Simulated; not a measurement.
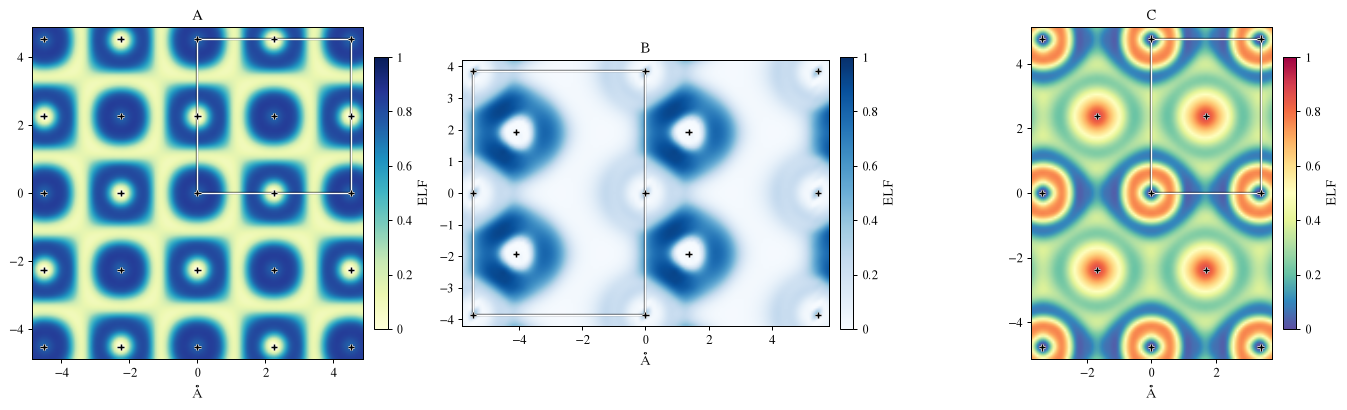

The electron localisation function of 3 systems, each on a plane through atoms (crosses mark nuclei in the plane).

Computed with DFT r2SCAN, scalar-relativistic, plane waves, PAW.

System 1: ScAg, the (101) plane of the conventional cell. Space group Pm-3m; changed on purpose from its base cell (volume × 0.97); computed pressure about 3 GPa in this cell.

```xyz
2
Lattice="3.3806 0.0000 0.0000 0.0000 3.3806 0.0000 0.0000 0.0000 3.3806" Properties=species:S:1:pos:R:3 pbc="T T T"
Sc    1.6903    1.6903    1.6903
Ag    0.0000    0.0000    0.0000
```

System 2: HfN, the (001) plane of the conventional cell. Space group Fm-3m; computed without spin polarisation.

System 3: GaP, the (110) plane of the conventional cell. Space group F-43m.

```
CELL_PARAMETERS angstrom
5.45050 0.00000 0.00000
0.00000 0.00000 -5.45050
0.00000 5.45050 0.00000
ATOMIC_POSITIONS crystal
Ga 0.50000 0.50000 0.00000
Ga 0.00000 0.50000 0.50000
Ga 0.00000 0.00000 0.00000
Ga 0.50000 0.00000 0.50000
P 0.25000 0.75000 0.25000
P 0.75000 0.75000 0.75000
P 0.75000 0.25000 0.25000
P 0.25000 0.25000 0.75000
```

Q: Match each panel to its system.

A: Panel A is system 2, HfN: the plane holds Hf and N. Hf–N (2.26 Å): the ELF peaks at about 0.80 in the valence shell of N, 0.7 Å from its nucleus, and is about 0.15 at the midpoint (no localised pair shows between them). Panel B is system 3, GaP: the plane holds Ga and P. Ga–P (2.36 Å): the ELF peaks at about 0.90 in the valence shell of P, 0.8 Å from its nucleus, and is about 0.80 at the midpoint. Panel C is system 1, ScAg: the plane holds Sc and Ag. Sc–Ag (2.93 Å): the ELF is about 0.25 at the midpoint; no shared electron pair shows on this line.

Wall time of the runs with 2 atoms in the input: r2SCAN single point (2 runs), 5.4 to 23 s each; r2SCAN cell relaxation, 22 s. They ran on one thread of Intel Xeon 6975P-C (Granite Rapids). Launch command: `dft run input.yaml --threads 1 --pin off --max-ram 2560MiB --backend cpu --events-out ev --progress --plain --runs-dir out`. This isn't a like-for-like benchmark. The hosts were shared with other jobs. The program was a development build.
